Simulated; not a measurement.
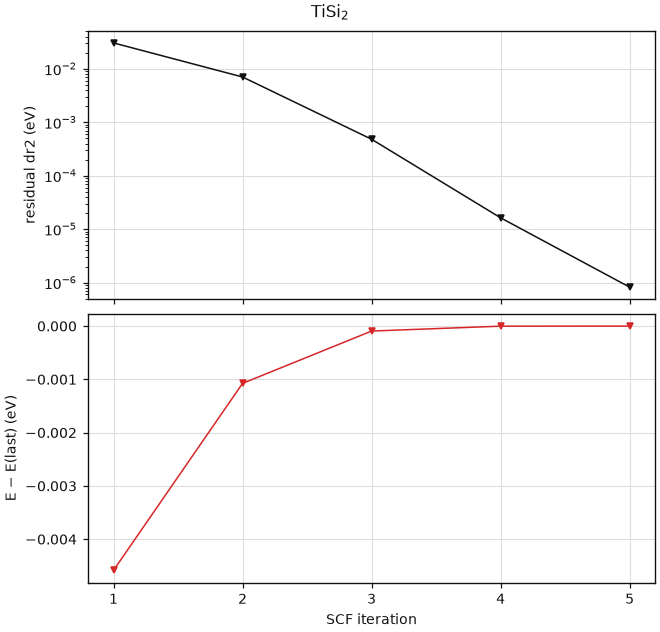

Plot: SCF iterations of a calculation: density residual dr2, Harris–Foulkes energy less its last value. The run: TiSi2 (P1, 6 atoms in the cell), by the program, DFT PBE, scalar-relativistic, plane waves, PAW; cutoff 420 eV, 14×14×14 k-mesh, Gaussian smearing of 0.15 eV. The starting density is a sum of atomic densities corrected by a trained network.

It did not finish: the time limit cut it off after 5 iterations. The residual is still falling at the last step (down to 8 × 10⁻⁷). The residual starts near 0.03 and ends near 8 × 10⁻⁷ eV.

The PBE single point behind this was stopped at its time limit after 1.9 min of wall time on 2 threads of Intel Xeon at 2.7 GHz. Shared host; development build.
